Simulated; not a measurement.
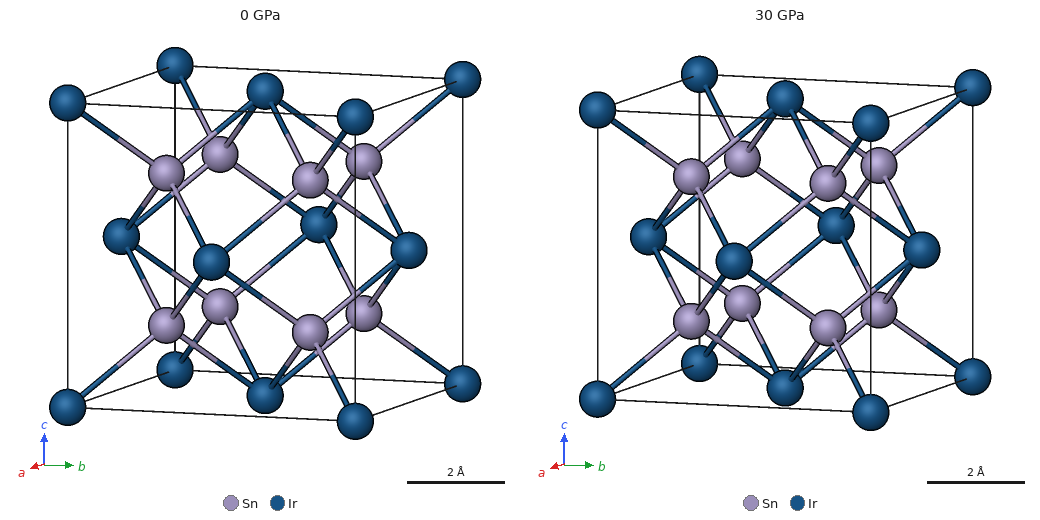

Sn2Ir, fluorite (CaF₂ type), space group Fm-3m (No. 225), relaxed (cell and atoms) under a series of hydrostatic pressures; the conventional cell is drawn at the lowest and the highest, to one scale (sticks follow a distance rule). The start was a structure as deposited in the Crystallography Open Database.

Alike in all runs: unnamed code; functional PBEsol; potentials built-in PAW; cutoff 420 eV; k mesh 7 × 7 × 7 on the run's cell of 3 atoms; occupations fermi-dirac, width 0.05 eV; no spin polarisation; no spin-orbit coupling.

| pressure (GPa) | volume (Å³/atom) | a (Å) |
| --- | --- | --- |
| 0.0 | 21.253 | 6.342 |
| 2.0 | 20.936 | 6.310 |
| 5.0 | ? | ? |
| 10.0 | 19.927 | 6.207 |
| 20.0 | 18.975 | 6.106 |
| 30.0 | 18.224 | 6.025 |

> What equation of state do the given rows imply, and what volume does it predict for the missing row?

The fit gives V0 = 21.25 Å³/atom, B0 = 133 GPa and B0′ = 5.0, which puts the volume at 5.0 GPa at 20.53 Å³/atom. The run gave volume 20.519 Å³/atom; a 6.268 Å.

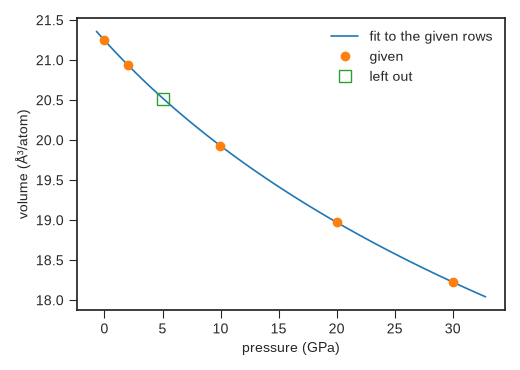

Volume against pressure, with the fit. The structure was kept in its own symmetry, so a change to another phase within this range wouldn't be seen.

Caveat: the plane-wave basis is chosen anew once the cell has moved, so the energies of steps on either side of that aren't comparable; spin-orbit coupling is left out, which matters for Ir, if less for volumes and forces than for levels.

Run times: 6 timed runs behind this (PBEsol cell relaxation; inputs of 3 atoms) took 5.4 to 8.4 s of wall time each (median 6.8 s), on 2 threads of Arm Neoverse V1. Launch command: `dft run input.yaml --threads 2 --pin off --max-ram 5632MiB --backend cpu --events-out ev --progress --plain --runs-dir out`. The hosts were shared, so the times are rough. The program was a development build.
